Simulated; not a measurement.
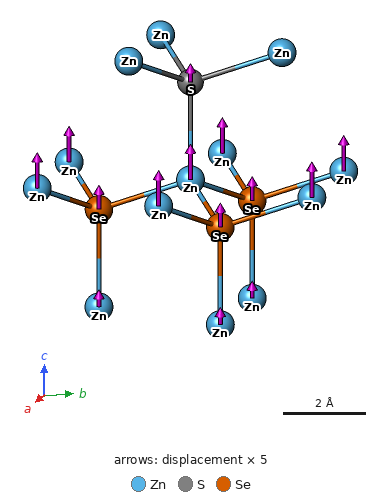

This is a relaxation of solid Zn₃Se₂S (set up in P3m1). The starting structure is drawn; purple arrows show the displacements, magnified 5 times.

A ball-and-stick model of the atoms within 4.2 Å of the atom that moves most (axes of the cell of the calculation), seen slightly off an axis.

Case: superlattice of 2 and 4 planes along [1 1 1].

Method: DFT PBE, scalar-relativistic, plane waves, PAW. (plane-wave cutoff 420 eV; k-point mesh 12 × 12 × 2; occupations gaussian; smearing width 0.02 eV; no spin polarisation; cell and atoms relaxed; force threshold 0.01 eV/Å; at most 45 steps)

What did the optimiser do to the structure, and how much energy did it gain?

The largest move relative to the cell is that of a Zn atom, 0.18 Å along +c. By element the largest moves are Zn 0.18 Å, Se 0.14 Å, S 0.10 Å. The drawn cell changes as follows: a = b unchanged at 3.985 Å, c 19.524 → 19.537 Å (+0.1 %); the volume changes by +0.1 %. Among the contacts that change: S–Zn 2.441 → 2.356 Å, Se–Zn 2.441 → 2.476 Å, S–Zn 2.441 → 2.410 Å. Among the angles between lasting bonds that change: Zn–S–Zn 109.5° → 107.3°, Zn–S–Zn 109.5° → 111.5°. The space group stays P3m1 (No. 156). After 3 accepted moves (4 points after the start) the energy has fallen by 10.4 meV per atom. Largest force component: 0.58 eV/Å at the start, 0.0048 eV/Å at the end. The pressure goes from 0.24 to 0.00 GPa. The SCF was repeated once at an unchanged geometry on a basis and grid sized afresh for the cell, which shifted the energy by less than 0.05 meV per atom at most.

Run time: the PBE cell relaxation behind this (12 atoms in its input) needed 3.9 min of wall time on 2 threads of Intel Xeon Platinum 8259CL (Skylake/Cascade Lake), with a peak memory of 1.1 GiB. The command was `dft run input.yaml --threads 2 --pin off --max-ram 5120MiB --backend cpu --events-out ev --progress --plain --runs-dir out`. The host was shared, so the time is rough. The program was a development build.
